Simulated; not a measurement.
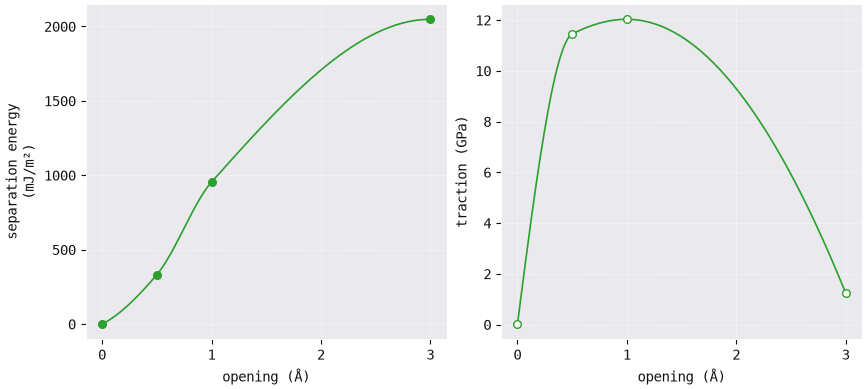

Separation energy and traction against opening for InSb, space group F-43m (No. 216).

The separation energy rises from 0.0 mJ/m² at opening 0.0 Å to 2048.3 mJ/m² at 3.0 Å. The traction goes from 0.02 GPa at opening 0.0 Å to 1.24 GPa at 3.0 Å, not monotonically, with a high of 12.03 GPa at 1.0 Å.

Calculation: rigid opening of a crystal across a plane by lengthening cell vector c along the normal, one cut a cell, unrelaxed, by plane-wave density functional theory with PAW datasets, free energies less that of the undisturbed cell; scalar-relativistic. Level: PBEsol, no spin polarisation.

- wave cutoff: 420 eV
- k mesh: 13×13×5
- occupations: Gaussian
- smearing width: 0.15 eV
- k shift: (0, 0, 0) (mesh steps)
- start: relaxed
- height of the cut: 0 (fraction of cell vector c)

Starting cell:
```yaml
crystal:
  lattice:
    - [-3.25993, -3.25993, 0.00000]
    - [3.25993, -3.25993, 0.00000]
    - [0.00000, 0.00000, 13.03972]
  atoms:
    - { symbol: In, position: [0.50000, 0.50000, 0.06250] }
    - { symbol: In, position: [0.00000, 0.00000, 0.31250] }
    - { symbol: In, position: [0.50000, 0.50000, 0.56250] }
    - { symbol: In, position: [0.00000, 0.00000, 0.81250] }
    - { symbol: Sb, position: [0.50000, 0.00000, 0.18750] }
    - { symbol: Sb, position: [0.00000, 0.50000, 0.43750] }
    - { symbol: Sb, position: [0.50000, 0.00000, 0.68750] }
    - { symbol: Sb, position: [0.00000, 0.50000, 0.93750] }
```

Cost: 4 of the runs behind this (PBEsol single point; inputs of 8 atoms) took 62 s to 3.6 min of wall time each, on 2 threads of Arm Neoverse V2. Launch command: `dft run input.yaml --threads 2 --pin off --max-ram 5120MiB --backend cpu --events-out ev --progress --plain --runs-dir out`. The hosts were shared, and the program was a development build.
